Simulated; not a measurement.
## Run report: KNbO3, single-point calculation

KNbO3 (5 atoms in the cell), computed with DFT PBE, scalar-relativistic, plane waves, PAW, spin-polarised.

The structure derives from a Materials Project entry. Figures and captions count atoms from 1; the log counts them from 0 in places.

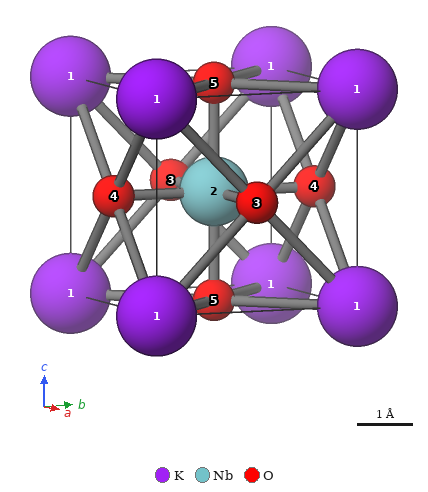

Figure 1. The structure as given in the input (ball-and-stick view of the cell of the calculation, seen slightly off an axis; atoms are numbered from 1 in the order of the input).

Input file
```yaml
crystal:
  lattice:
    - [4.0238033573, 0.0, 0.0]
    - [0.0, 4.0238033573, 0.0]
    - [0.0, 0.0, 4.0238033573]
  atoms:
    - { symbol: K, position: [0.0, 0.0, 0.0] }
    - { symbol: Nb, position: [0.5, 0.5, 0.5], spin: 0.05 }
    - { symbol: O, position: [0.0, 0.5, 0.5] }
    - { symbol: O, position: [0.5, 0.0, 0.5] }
    - { symbol: O, position: [0.5, 0.5, 0.0] }
basis:
  ecutwfc: 420
  ecutrho_ratio: 4
kpoints:
  mp_grid: { grid: [8, 8, 8] }
hamiltonian:
  xc: pbe
scf:
  occupations: { method: gaussian, width: 0.05 }
output:
  forces: true
  stress: true
  eigenvalues: true
  populations: true
magnetization:
  spin_polarized: true
```

Machine: 2 threads of Arm Neoverse N1, 98 GiB of memory available, shared host.

Run as:
```bash
dft run input.yaml --threads 2 --pin off --max-ram 5120MiB --backend cpu --events-out ev --progress --plain --runs-dir out
```

What the program printed
```
Engine: dft, aarch64-unknown-linux-gnu
Pseudopotentials: kind: paw
Pseudopotential: K, paw, valence charge 9, recommended cutoff 420 eV (normal), K.paw
Pseudopotential: Nb, paw, valence charge 13, recommended cutoff 420 eV (normal), Nb.paw
Pseudopotential: O, paw, valence charge 6, recommended cutoff 420 eV (normal), O.paw
Functional definition: PBE
  parameter kappa = 0.804
  parameter beta = 0.06672455060314922
  exchange = pbe_x(kappa = kappa, mu = beta*pi^2/3)
  correlation = pbe_c(beta = beta)
Crystal: 5 atoms, lattice volume = 65.149 Å³
Basis set: ecut = 420 eV, 1309 PW (Γ), exchange–correlation on 54×54×54 points (8 copies of the dense FFT grid, shifted against one another)
Bands: 26, of which v1, the nominal top of the filled ones, is band 20 counted from 1 (19 counted from 0)
Symmetry: 48 space group operations
Space group: Pm-3m (ITA 221), of the structure as read, at distance tolerance 4.0e-5 Å
Magnetic group: BNS 221.92 (UNI 1594), of the structure as read, at distance tolerance 4.0e-5 Å
k-points: 35 of 512
Non-local potential: K, projectors of the file, l = 0: 3, l = 1: 2, l = 2: 2
Non-local potential: Nb, projectors of the file, l = 0: 3, l = 1: 2, l = 2: 2, l = 3: 1
Non-local potential: O, projectors of the file, l = 0: 2, l = 1: 2, l = 2: 1
PAW form: soft (Blöchl's): semilocal exchange-correlation on the pseudo side does not see the compensation charge
PAW one-centre angular grid: K, 110 points (default); XC on 64 Gauss nodes
PAW one-centre angular grid: Nb, 590 points (default); XC on 64 Gauss nodes
PAW one-centre angular grid: O, 110 points (default); XC on 64 Gauss nodes
Initial density: superposition of atomic densities (chi_scale 0.1, normalization cell, long waves kept (reshape's long-wave potential 0.00 eV rms))
Starting moments: Σ|m| = 0.05 μB on 1 of 5 sites
Initial wavefunctions: pseudopotential atomic-orbital guess
Functional: x = pbe(κ = 0.804, μ = 0.2195149727645171), c = pbe(β = 0.06672455060314922)
SCF iter   1: F=—  HF=-7797.416884 eV  |F-HF|=—  |Δ(HF+E_count)|=         —  Δρ=3.35e-2 (↑3.35e-2 ↓3.29e-2)  dr2=3.72e0  dr2_m=3.48e-4  M=0.000 μB ∫|m|=0.009 μB  β_m=0.30  ethr=3.10e-3  ⟨swp⟩=6.6  Hψ=8816  notcnv=0
Mixer restart at iter 1: flushing history
preconditioner: auto → Resta (q_TF=auto, 2.515 Å⁻¹)  ε∞=4.5  [insulator: Δε(μ)=1.958 eV  Ē_g=13.398 eV  σ=0.050 eV  W_gap=1.00  n_scr=18 (ndim 8)  ℏωp=25.2 eV  f_vac=0.000  D(μ)=0.00/eV (n_scr^D=0)  ε∞_Penn≈4.5]
spin=Collinear: Resta preconditioning applied to the charge; magnetization (m = ρ↑ − ρ↓) channel mixes plain (no charge-response kernel on spin).
SCF iter   2: F=—  HF=-7797.647410 eV  |F-HF|=—  |Δ(HF+E_count)|=   2.31e-1  Δρ=2.32e-2 (↑2.32e-2 ↓2.27e-2)  dr2=1.70e0  dr2_m=1.87e-4  M=0.000 μB ∫|m|=0.005 μB  β_m=0.57  ethr=3.10e-3  ⟨swp⟩=2.9  Hψ=3475  notcnv=0  defer=128
SCF iter   3: F=—  HF=-7797.550052 eV  |F-HF|=—  |Δ(HF+E_count)|=   9.74e-2  Δρ=6.30e-3 (↑6.30e-3 ↓6.22e-3)  dr2=1.28e-1  dr2_m=3.48e-6  M=0.000 μB ∫|m|=0.002 μB  β_m=0.61  ethr=3.10e-3  ⟨swp⟩=2.9  Hψ=3976  notcnv=0  defer=132
SCF iter   4: F=—  HF=-7797.519109 eV  |F-HF|=—  |Δ(HF+E_count)|=   3.09e-2  Δρ=2.55e-3 (↑2.55e-3 ↓2.54e-3)  dr2=1.42e-2  dr2_m=5.02e-7  M=0.000 μB ∫|m|=0.000 μB  β_m=0.76  ethr=3.21e-4  ⟨swp⟩=2.7  Hψ=3405  notcnv=0  defer=130
SCF iter   5: F=—  HF=-7797.528090 eV  |F-HF|=—  |Δ(HF+E_count)|=   8.98e-3  Δρ=6.20e-4 (↑6.10e-4 ↓6.20e-4)  dr2=1.04e-3  dr2_m=6.44e-8  M=0.000 μB ∫|m|=0.000 μB  β_m=0.88  ethr=3.56e-5  ⟨swp⟩=2.4  Hψ=3276  notcnv=0  defer=130
SCF iter   6: F=—  HF=-7797.528414 eV  |F-HF|=—  |Δ(HF+E_count)|=   3.23e-4  Δρ=1.66e-4 (↑1.66e-4 ↓1.64e-4)  dr2=6.07e-5  dr2_m=9.35e-10  M=0.000 μB ∫|m|=0.000 μB  β_m=0.93  ethr=2.61e-6  ⟨swp⟩=2.1  Hψ=2814  notcnv=0  defer=130
SCF iter   7: F=—  HF=-7797.526690 eV  |F-HF|=—  |Δ(HF+E_count)|=   1.72e-3  Δρ=5.55e-5 (↑5.50e-5 ↓5.55e-5)  dr2=6.57e-6  dr2_m=1.63e-10  M=0.000 μB ∫|m|=0.000 μB  β_m=0.97  ethr=1.52e-7  ⟨swp⟩=2.1  Hψ=3089  notcnv=0  defer=130
SCF iter   8: F=—  HF=-7797.526691 eV  |F-HF|=—  |Δ(HF+E_count)|=   1.83e-7  Δρ=9.61e-6 (↑9.61e-6 ↓9.35e-6)  dr2=3.05e-7  dr2_m=2.05e-11  M=0.000 μB ∫|m|=0.000 μB  β_m=0.96  ethr=1.64e-8  ⟨swp⟩=2.0  Hψ=2683  notcnv=0  defer=130
SCF iter   9: F=—  HF=-7797.526691 eV  |F-HF|=—  |Δ(HF+E_count)|=   2.88e-8  Δρ=2.44e-6 (↑2.44e-6 ↓2.36e-6)  dr2=1.74e-8  dr2_m=1.95e-12  M=0.000 μB ∫|m|=0.000 μB  β_m=0.98  ethr=7.63e-10  ⟨swp⟩=2.2  Hψ=2468  notcnv=0  defer=130
SCF iter  10: F=-7797.526691 eV  HF=-7797.526691 eV  |F-HF|=3.18e-10  |Δ(HF+E_count)|=   3.33e-9  Δρ=3.45e-7 (↑3.35e-7 ↓3.45e-7)  dr2=2.51e-10  dr2_m=7.94e-14  M=0.000 μB ∫|m|=0.000 μB  ethr=4.36e-11  ⟨swp⟩=8.6  Hψ=7534  notcnv=0
SCF 1 converged in 10 iterations: F = -7797.526691 eV  dr2 = 2.51e-10
  greatest PAW one-centre occupation: 0.999 electrons in one spin orbital (limit 2), on the Nb atom at site 1 (counted from 0), in its partial waves of l = 0
```

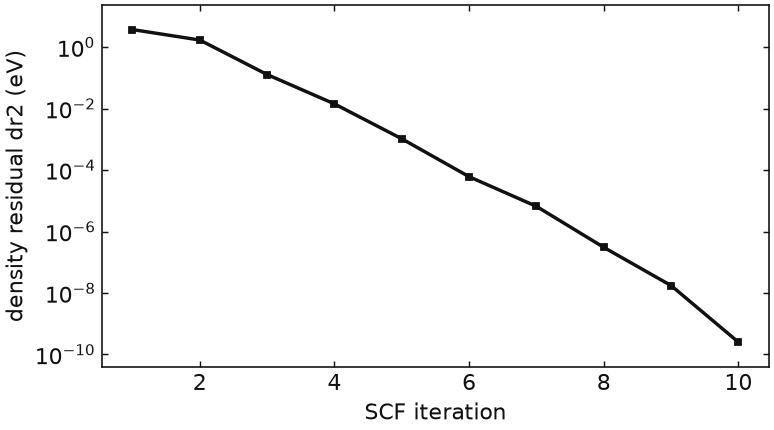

Figure 2. Convergence of the self-consistent field: density residual dr2 against the SCF iteration. The residual falls at every step.

```
WARN: the starting moments were not kept: the SCF closed with an absolute magnetisation of 2.6e-7 μB, where they sum to 0.05 μB in size (1 site). That is at most 0.1 of that sum. Measured as dr2_m measures the in/out step, that magnetisation stands 1.5e-14 eV from none, at or under the dr2_threshold of 1.0e-7 eV: it is no larger than a step whose dr2_m would equal this threshold. The system may hold no moment; this SCF shows only that its start led to no more than that. To try another start: raise the starting moments (crystal.atoms[].spin, magnetization.per_species, magnetization.initial_magnetization, or on a non-collinear deck that types none of these the spinor_matrix: blocks that start its atoms; where the total moment is fixed, keep their sum and leave initial_magnetization as it is; typed ones take the place of any that the run laid by itself, positive ones on a crystal's lanthanoids without a Hubbard term where scf.initial_density.shell_occupations: [] is typed) or, if the notice of its spin-set hold's release reads "site moments contracting" or "site moments show no strong build", lengthen the hold (scf.mixing.spin_hold: { on: { confirm: 4 } }). Each may lead to a state that holds a moment. A second SCF, from the converged charge density, with the starting moments and any scf.initial_density.shell_occupations laid on it anew, would have followed, and was not run: the deck does not ask for one (magnetization.retry_lost_moments is false, the default). To let it run, set magnetization.retry_lost_moments: true and run the deck again, where that key's refused combinations let it; where memory then withholds it, that run's warning says so.
SCF converged after 10 iterations
Magnetization: 0.0000 μB (20.0000 up, 20.0000 down)
Absolute magnetization: 0.0000 μB (∫|ρ↑−ρ↓|, with the PAW one-centre terms)
Spin contamination: 0.0000 ħ² per cell (⟨S²⟩ above its minimum at these occupations)
Per-site moments (μB) at R_I (Å): [(-4.4051652104461986e-9, 1.173669189044561), (-3.7068898764257585e-8, 0.8299094424431251), (4.218692661427766e-8, 0.8299094424431251), (4.218692668046016e-8, 0.8299094424431251), (4.2186926688886346e-8, 0.8299094424431251)]
Free energy (F): -7797.526691 eV
Harris-Foulkes:  -7797.526691 eV  (|F-HF|=3.18e-10)
Internal energy: -7797.526691 eV  (E = F + TS)
E sigma→0 (E₀):  -7797.526691 eV
Fermi energy:    8.948959 eV
--- Per-component energies (eV) ---
  E_band       = -230.320742
  E_kinetic    = 1173.661673
  E_local      = -2396.929791  (includes V_loc(G=0)·N_el)
  E_nonlocal   = 269.990321
  E_hartree    = 812.803874
  E_xc         = -533.463020
  E_vxc        = -662.025524  (∫ρ·V_xc dr)
  E_paw        = -4327.153211  (= ΣΔE_a)
  E_vpaw       = -240.632136  (= ΣTr[D̂ρ^β])
  E_aug_tail   = 0.007245  (compensation charges beyond the density's cutoff)
  E_ewald      = -2796.443782
  E_smearing   = -0.000000  (= −TS)
  E_closure    = -0.000000  (closes the sum)
  Σ components = -7797.526691   (vs F -7797.526691, Δ=0.00e0)
--- Forces (eV/Å), atoms counted from 1 ---
  atom   1  K     -0.00000000     0.00000000     0.00000000
  atom   2  Nb     0.00000000    -0.00000000     0.00000000
  atom   3  O      0.00000000     0.00000000    -0.00000000
  atom   4  O      0.00000000    -0.00000000     0.00000000
  atom   5  O     -0.00000000    -0.00000000     0.00000000
  max |Σ_I F_I| component: 2.25e-29 eV/Å
--- Stress (GPa, compression-positive) ---
        0.342138      -0.000000       0.000000
        0.000000       0.342138       0.000000
        0.000000       0.000000       0.342138
  P = ⅓ Tr σ = 0.3421 GPa (3.421 kbar)
--- Band table (eV; the first three rows and the last of 70) ---
  k-point 0 ↑: bands = ["-46.7788", "-22.8386", "-22.8386", "-22.8386", "-19.1563", "-8.9387", "-8.5026", "-8.5026", "-2.6945", "-2.6945", "-2.6945", "5.9522", "5.9522", "5.9522", "7.1445", "7.1445", "7.1445", "7.5280", "7.5280", "7.5280", "9.7163", "9.7163", "9.7163", "13.4005", "13.4005", "14.8516"]
  k-point 1 ↑: bands = ["-46.7785", "-22.8574", "-22.8379", "-22.8379", "-19.1526", "-8.9037", "-8.4995", "-8.4159", "-2.6896", "-2.6896", "-2.6761", "5.5959", "5.9275", "5.9275", "6.9015", "6.9015", "7.0782", "7.1003", "7.4523", "7.4523", "9.7319", "10.1802", "10.1802", "13.4030", "14.0202", "15.1662"]
  k-point 2 ↑: bands = ["-46.7779", "-22.9023", "-22.8364", "-22.8364", "-19.1438", "-8.8813", "-8.4921", "-8.1251", "-2.6777", "-2.6777", "-2.6315", "4.5812", "5.8532", "5.8532", "6.4385", "6.4385", "6.5501", "6.9239", "7.3884", "7.3884", "9.7702", "11.0991", "11.0991", "13.4087", "15.0274", "16.0788"]
  k-point 34 ↓: bands = ["-46.7733", "-22.9522", "-22.9522", "-22.9522", "-19.1077", "-7.5779", "-7.5779", "-7.5779", "-2.9239", "-2.9239", "-2.9239", "2.9276", "2.9276", "3.7311", "4.3649", "4.3649", "4.3649", "8.1815", "8.1815", "8.1815", "13.4143", "13.4143", "13.4143", "17.0637", "17.0637", "17.0637"]
--- Löwdin populations: 5 sites ---
  site symbol       q [e]    m [muB]
     0      K      8.1928    -0.0000
     1     Nb     11.5066    -0.0000
     2      O      6.6999     0.0000
     3      O      6.6999     0.0000
     4      O      6.6999     0.0000
  spilling = 0.005020 (of n_electrons = 40.000000)
```

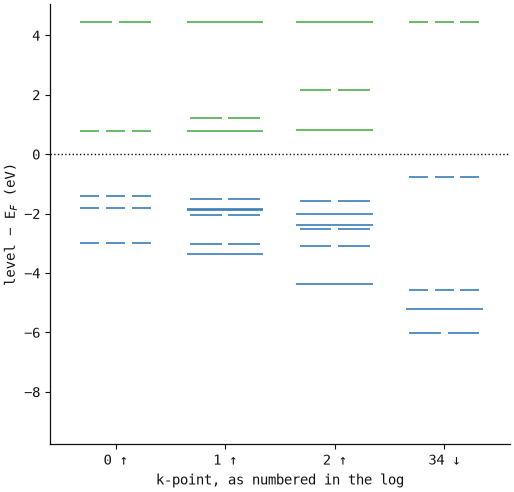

Figure 3. Kohn–Sham levels near the Fermi level (dotted) at the few k-points that the log prints; levels within 0.02 eV of each other stand side by side. Among these points the highest filled and lowest empty levels are 1.53 eV apart, which is the gap on the mesh.

Results in brief

- outcome: converged
- space group (tolerance 0.01 Å): Pm-3m (221)
- electrons treated: 40
- free energy: −7797.5267 eV
- Fermi energy: 8.949 eV
- gap on the k-point mesh: 1.53 eV
- net moment of the cell: 0.00 μB
- integrated absolute moment: 0.00 μB
- pressure: 0.34 GPa
- largest force (length of the vector): under 0.001 eV/Å
- wall time: 9.6 s (CPU time 18 s)
- peak memory: 0.4 GiB

Remarks

The program warns: some starting moments were not kept.
